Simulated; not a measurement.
# LaNiO3 (R-3c): magnetic orders compared

Which of a few magnetic orders of LaNiO3 (R-3c) is lowest at one geometry?

Program: an electronic-structure code. Level of theory: DFT PBE, scalar-relativistic, plane waves, PAW. These are calculated values, not measurements.

## 1. The structure to begin with

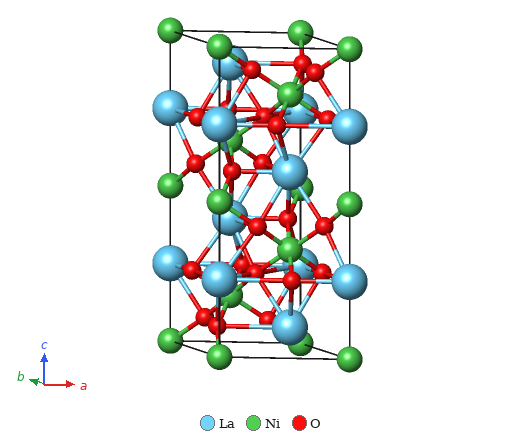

The starting structure, seen slightly off an axis (lanthanum blue, nickel green, oxygen red). Atoms on the faces are drawn again on the opposite ones. The cell drawn here is the conventional one.

Structure file:

```cif
data_structure
_symmetry_space_group_name_H-M 'R-3c:H'
_symmetry_Int_Tables_number 167
_cell_length_a 5.5039
_cell_length_b 5.5039
_cell_length_c 13.1087
_cell_angle_alpha 90.000
_cell_angle_beta 90.000
_cell_angle_gamma 120.000
_cell_volume 343.91
loop_
_atom_site_label
_atom_site_type_symbol
_atom_site_symmetry_multiplicity
_atom_site_Wyckoff_symbol
_atom_site_fract_x
_atom_site_fract_y
_atom_site_fract_z
_atom_site_occupancy
La1 La 6 a 0.33333 0.66667 0.91667 1
Ni1 Ni 6 b 0.00000 0.00000 0.00000 1
O1 O 18 e 0.55708 0.00000 0.25000 1
```

This cell comes from an earlier session at PBE: 11.464 Å³/atom at 0.01 GPa, on a 6×6×6 mesh.

## 2. Antiferromagnetic, in the cell as typed

Contents of input.yaml:

```yaml
crystal:
  lattice:
    - [2.7519731025, 1.5888524115, 4.3695798682]
    - [-2.7519731025, 1.5888524115, 4.3695798682]
    - [0.0, -3.1777048231, 4.3695798682]
  atoms:
    - { symbol: La, position: [0.25, 0.25, 0.25] }
    - { symbol: La, position: [0.75, 0.75, 0.75] }
    - { symbol: Ni, position: [0.0, 0.0, 0.0], spin: 3.0 }
    - { symbol: Ni, position: [0.5, 0.5, 0.5], spin: -3.0 }
    - { symbol: O, position: [0.8070766884, 0.6929233116, 0.25] }
    - { symbol: O, position: [0.25, 0.8070766884, 0.6929233116] }
    - { symbol: O, position: [0.6929233116, 0.25, 0.8070766884] }
    - { symbol: O, position: [0.1929233116, 0.3070766884, 0.75] }
    - { symbol: O, position: [0.75, 0.1929233116, 0.3070766884] }
    - { symbol: O, position: [0.3070766884, 0.75, 0.1929233116] }
basis:
  ecutwfc: 420
  ecutrho_ratio: 4
kpoints:
  mp_grid: { grid: [6, 6, 6] }
hamiltonian:
  xc: pbe
scf:
  occupations: { method: gaussian, width: 0.05 }
  lower_state_search: "off"
output:
  forces: true
  stress: true
  eigenvalues: true
  populations: true
magnetization:
  spin_polarized: true
```

Command:

```bash
$ dft run input.yaml --threads 2 --pin off --max-ram 5120MiB --backend cpu --events-out ev --progress --plain --runs-dir out
```

The log of the run, cut to the lines that bear on the results:

```text
Warning: RAYON_NUM_THREADS=2 ignored (pool sized by the plan → 2); use --threads N
La: projections on atomic orbitals take those of the free atom [Kr 4d10] 4f0 5s2 5p6 5d1 6s2, of charge +0.00 (hamiltonian.pseudopotentials.projection_atoms); the dataset's partial waves leave at most 1.9e-5 of an orbital's norm unspanned inside its sphere
[...]
Pseudopotentials: kind: paw
Pseudopotential: La, paw, valence charge 11, recommended cutoff 420 eV (normal), La.paw
Pseudopotential: Ni, paw, valence charge 18, recommended cutoff 420 eV (normal), Ni.paw
Pseudopotential: O, paw, valence charge 6, recommended cutoff 420 eV (normal), O.paw
Functional definition: PBE
[...]
Crystal: 10 atoms, lattice volume = 114.635 Å³
Basis set: ecut = 420 eV, 2217 PW (Γ), exchange–correlation on 80×80×80 points (8 copies of the dense FFT grid, shifted against one another)
Bands: 60, of which v1, the nominal top of the filled ones, is band 47 counted from 1 (46 counted from 0)
Symmetry: 6 space group operations
Space group: R-3 (ITA 148), of the structure as read, at distance tolerance 4.9e-5 Å
Magnetic group: BNS 167.107 (UNI 1337), of the structure as read, at distance tolerance 4.9e-5 Å
k-points: 40 of 216
[...]
Starting moments: Σ|m| = 6 μB on 2 of 10 sites
Starting magnetic order: altermagnet, g-wave, bulk spin-momentum locking; spin-degenerate planes through Γ normal to [0 1 -1], [1 -1 0], [1 0 -1] of the run's lattice
[...]
WARN: the starting moments were not kept: the SCF closed with an absolute magnetisation of 1.3e-5 μB, where they sum to 6 μB in size (2 sites). That is at most 0.1 of that sum. Measured as dr2_m measures the in/out step, that magnetisation stands 1.5e-10 eV from none, at or under the [...]
No search for a lower state was made along the close's negative reading: the deck asks for none (scf.lower_state_search: off) (following: asked_to_warn; scf.lower_state_search in the input reference).
SCF converged after 25 iterations
Magnetization: 0.0000 μB (47.0000 up, 47.0000 down)
Absolute magnetization: 0.0000 μB (∫|ρ↑−ρ↓|, with the PAW one-centre terms)
Spin contamination: 0.0000 ħ² per cell (⟨S²⟩ above its minimum at these occupations)
[...]
Free energy (F): -27590.863066 eV
[...]
E sigma→0 (E₀):  -27590.859992 eV
Entropy (-TS):   -0.006148 eV (-0.615 meV/atom)
Fermi energy:    12.881937 eV
[...]
--- Forces (eV/Å), atoms counted from 1 ---
  atom   1  La    -0.00000000    -0.00000000    -0.00000051
  atom   2  La     0.00000000     0.00000000     0.00000051
  atom   3  Ni     0.00000000     0.00000000     0.00000000
  atom   4  Ni     0.00000000     0.00000000     0.00000000
  atom   5  O     -0.03517204    -0.00000425    -0.00000293
  atom   6  O      0.01758970    -0.03045775    -0.00000293
  atom   7  O      0.01758233     0.03046200    -0.00000293
  atom   8  O      0.03517204     0.00000425     0.00000293
[...]
--- Stress (GPa, compression-positive) ---
       -0.073592       0.000000      -0.000000
       -0.000000      -0.073592       0.000000
       -0.000000       0.000000      -0.157995
  P = ⅓ Tr σ = -0.1017 GPa (-1.017 kbar)
--- Band table (eV; the first three rows and the last of 80) ---
[...]
--- Löwdin populations: 10 sites ---
  site symbol       q [e]    m [muB]
     0     La     10.1266    -0.0000
     1     La     10.1266    -0.0000
     2     Ni     16.8028    -0.0000
     3     Ni     16.8028     0.0000
     4      O      6.6425     0.0000
     5      O      6.6425     0.0000
     6      O      6.6425     0.0000
     7      O      6.6425     0.0000
     8      O      6.6425     0.0000
     9      O      6.6425     0.0000
  spilling = 0.003048 (of n_electrons = 94.000000)
```

Caution: the run may have ended on a state that is not the lowest.

It took 2.1 min on 2 threads of Intel Xeon at 2.50GHz (Skylake/Cascade Lake), shared host; peak memory 0.74 GiB.

In short: volume 11.464 Å³/atom, pressure -0.10 GPa, a metal on this mesh, no moment left.

In this order, neighbours among magnetic atoms: 0 of 6 parallel, 12 of 12 parallel (shell by shell, nearest first).

## 3. No spin polarisation

Changes to input.yaml since step 2:

```diff
@@ -8,4 +8,4 @@
     - { symbol: La, position: [0.75, 0.75, 0.75] }
-    - { symbol: Ni, position: [0.0, 0.0, 0.0], spin: 3.0 }
-    - { symbol: Ni, position: [0.5, 0.5, 0.5], spin: -3.0 }
+    - { symbol: Ni, position: [0.0, 0.0, 0.0] }
+    - { symbol: Ni, position: [0.5, 0.5, 0.5] }
     - { symbol: O, position: [0.8070766884, 0.6929233116, 0.25] }
@@ -25,3 +25,2 @@
   occupations: { method: gaussian, width: 0.05 }
-  lower_state_search: "off"
 output:
@@ -30,4 +29 @@
   eigenvalues: true
-  populations: true
-magnetization:
-  spin_polarized: true
```

Command:

```bash
$ dft run input.yaml --threads 2 --pin off --max-ram 5120MiB --backend cpu --events-out ev --progress --plain --runs-dir out
```

The log of the run, cut to the lines that bear on the results:

```text
Warning: RAYON_NUM_THREADS=2 ignored (pool sized by the plan → 2); use --threads N
[...]
[... 5 set-up lines as earlier in the session ...]
[...]
Crystal: 10 atoms, lattice volume = 114.635 Å³
Basis set: ecut = 420 eV, 2217 PW (Γ), exchange–correlation on 80×80×80 points (8 copies of the dense FFT grid, shifted against one another)
Bands: 57, of which v1, the nominal top of the filled ones, is band 47 counted from 1 (46 counted from 0)
Symmetry: 12 space group operations
Space group: R-3c (ITA 167), of the structure as read, at distance tolerance 4.9e-5 Å
k-points: 32 of 216
[...]
SCF converged after 7 iterations
Free energy (F): -27590.863066 eV
[...]
E sigma→0 (E₀):  -27590.859992 eV
Entropy (-TS):   -0.006148 eV (-0.615 meV/atom)
Fermi energy:    12.881789 eV
[...]
--- Forces (eV/Å), atoms counted from 1 ---
  atom   1  La    -0.00000000     0.00000000     0.00000000
  atom   2  La     0.00000000     0.00000000     0.00000000
  atom   3  Ni    -0.00000000     0.00000000    -0.00000000
  atom   4  Ni    -0.00000000    -0.00000000     0.00000000
  atom   5  O     -0.03519383     0.00000000     0.00000000
  atom   6  O      0.01759692    -0.03047875    -0.00000000
  atom   7  O      0.01759692     0.03047875     0.00000000
  atom   8  O      0.03519383     0.00000000     0.00000000
[...]
--- Stress (GPa, compression-positive) ---
       -0.072783       0.000000       0.000000
        0.000000      -0.072783       0.000000
       -0.000000       0.000000      -0.157585
  P = ⅓ Tr σ = -0.1010 GPa (-1.010 kbar)
--- Band table (eV; the first three rows and the last of 32) ---
[...]
```

It took 19 s on 2 threads of Intel Xeon at 2.50GHz (Skylake/Cascade Lake), shared host; peak memory 0.56 GiB.

Read off: volume 11.464 Å³/atom, pressure -0.10 GPa, a metal on this mesh.

## 4. The orders side by side

```tsv
order	above the lowest (meV/atom)	largest moment (μB)	pressure (GPa)	gap on the mesh (eV)	order kept
ferromagnetic	0.0	0.36	0.0	0.00	yes
antiferromagnetic, in the cell as typed	2.9	0.00	-0.1	0.00	no
no spin polarisation	2.9	0.00	-0.1	0.00	yes
```

The first row is the run of the earlier session that started with parallel moments (-2759.0889 eV/atom).

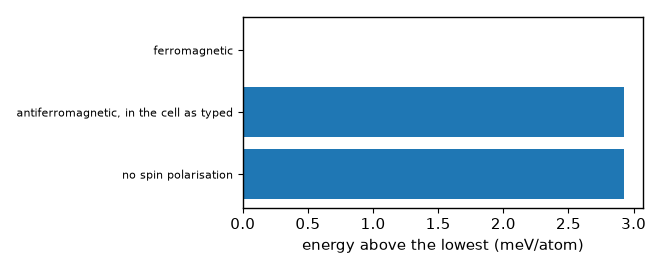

Energy of each order.

## 5. What came out

| quantity | value |
| --- | --- |
| orders tried | 3 |
| lowest | ferromagnetic |
| largest moment there | 0.36 μB |
| next above it | no spin polarisation, 2.9 meV/atom |

What this shows: Of the orders that kept their pattern, the lowest is: ferromagnetic. The next lies 2.9 meV/atom higher, too close to settle here. Where the order wasn't kept, moments died or turned during the run, so that row belongs to another state than the one started. Only these orders were tried, at zero temperature; the one found in experiment may not be among them.
